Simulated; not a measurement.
Al$_{16}$P$_{16}$F (cell charge −1, with a compensating background) (cell with a defect)

```cif
data_structure
_symmetry_space_group_name_H-M 'P 1'
_symmetry_Int_Tables_number 1
_cell_length_a 7.7234
_cell_length_b 7.7234
_cell_length_c 12.6793
_cell_angle_alpha 90.000
_cell_angle_beta 90.000
_cell_angle_gamma 120.000
_cell_volume 655.00
loop_
_atom_site_label
_atom_site_type_symbol
_atom_site_fract_x
_atom_site_fract_y
_atom_site_fract_z
_atom_site_occupancy
Al1 Al 0.16621 0.33298 0.49649 1
Al2 Al 0.17706 0.35471 0.00343 1
Al3 Al 0.16599 0.83260 0.49833 1
Al4 Al 0.14197 0.84943 0.99423 1
Al5 Al 0.66416 0.32889 0.50278 1
Al6 Al 0.66297 0.32651 0.00204 1
Al7 Al 0.66604 0.83258 0.49834 1
Al8 Al 0.70696 0.84939 0.99423 1
Al9 Al 0.33599 0.67254 0.23843 1
Al10 Al 0.32830 0.65710 0.74450 1
Al11 Al 0.33353 0.16818 0.25032 1
Al12 Al 0.32844 0.16070 0.75166 1
Al13 Al 0.83026 0.66107 0.25577 1
Al14 Al 0.83246 0.66544 0.74874 1
Al15 Al 0.83409 0.16820 0.25033 1
Al16 Al 0.83178 0.16070 0.75166 1
P1 P 0.16963 0.33982 0.30958 1
P2 P 0.16560 0.33170 0.81349 1
P3 P 0.16776 0.83345 0.31163 1
P4 P 0.16738 0.82376 0.80683 1
P5 P 0.66378 0.32814 0.31758 1
P6 P 0.66477 0.33001 0.81260 1
P7 P 0.66514 0.83346 0.31163 1
P8 P 0.65588 0.82377 0.80683 1
P9 P 0.34880 0.69812 0.05233 1
P10 P 0.33210 0.66477 0.55818 1
P11 P 0.33620 0.17691 0.06528 1
P12 P 0.32993 0.16517 0.56322 1
P13 P 0.82268 0.64582 0.07258 1
P14 P 0.83192 0.66440 0.56084 1
P15 P 0.84012 0.17686 0.06528 1
P16 P 0.83468 0.16516 0.56321 1
F1 F 0.98276 0.96599 0.94081 1
```

Theory: DFT PBEsol, scalar-relativistic, plane waves, PAW.

The density is the valence pseudo-density of a PAW calculation; it isn't the true density close to the nuclei.

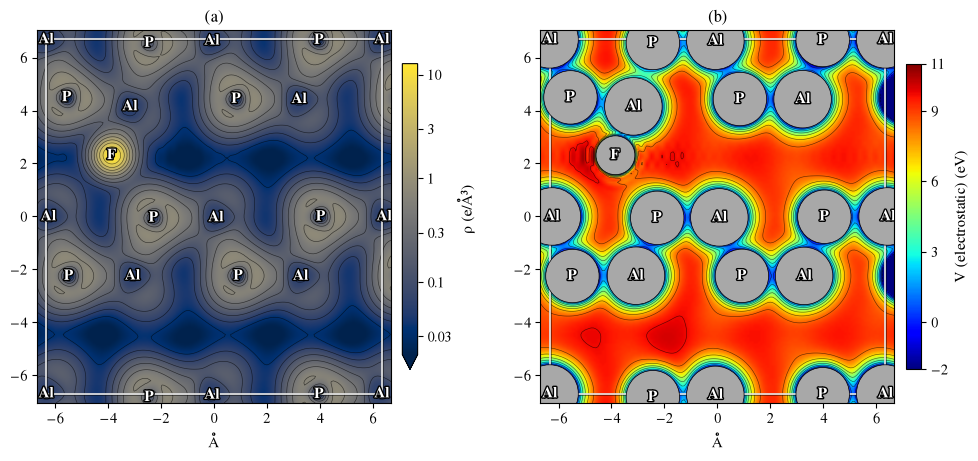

Figure 1. (a) valence charge density (pseudo); (b) electrostatic potential energy of an electron on the (110) plane of the calculation cell. Grey discs cover the atomic cores in the potential map.

Q: Read the bonding off the picture.

A:
- The section cuts through Al, P and F sites.
- Al–F (1.97 Å): ρ is about 0.42 e/Å³ halfway.
- Al–P (2.33 Å): ρ at the midpoint is about 0.54 e/Å³.
- Al–P (2.37 Å): ρ is about 0.52 e/Å³ halfway.
- Al–P (2.40 Å): ρ is about 0.49 e/Å³ halfway.
- Al–P (2.52 Å): ρ at the midpoint is about 0.41 e/Å³.
- Between the atoms the lowest density in this plane is 0.01 e/Å³.
- Outside the cores the potential energy rises away from the atoms and is highest about 1.3 Å from the nearest atoms; its zero is arbitrary.

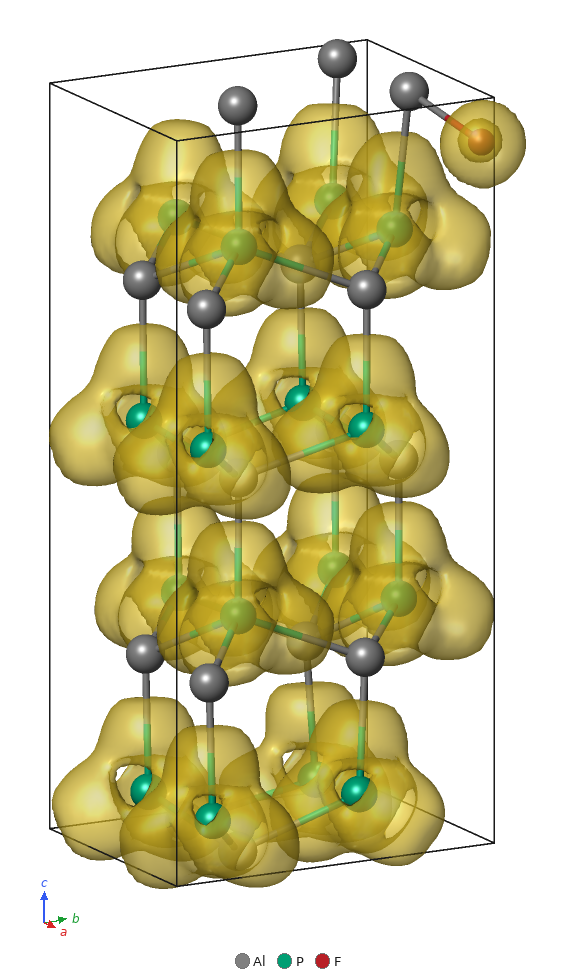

Figure 2. Isosurface of the ELF at 0.75 (yellow), seen slightly off an axis. Core shells and regions of very low density are left out. Sticks mark near contacts.

Q: Where are the electrons localised?

A: At this value the surface marks out 16 regions on P in which the atom's valence shell and bonds are merged and one region wrapped around F (its valence shell), counted in one cell of 33 atoms. Any copies at cell faces, edges or corners count once. Profiles from the grid: Al–F (1.97 Å): the ELF peaks at about 0.80 in the valence shell of F, 0.6 Å from its nucleus, and is about 0.60 at the midpoint. Al–P (2.32 Å): the ELF peaks at about 0.95 between the atoms; a shared electron pair.

Q: Does the calculation make it a metal, or give it a gap?

A: It is gapped, with a Kohn–Sham gap of 1.6 eV at the computed k-points, an upper bound to the gap of this method.

Time and hardware: a run of the PBEsol relaxation behind this (33 atoms in its input) needed 1.7 min of wall time on 4 threads of Intel Xeon Platinum 8488C (Sapphire Rapids), with a peak memory of 2 GiB. The command was `dft run input.yaml --threads 4 --pin off --max-ram 8192MiB --backend cpu --events-out ev --progress --plain --runs-dir out`. The host was shared, and the program was a development build.
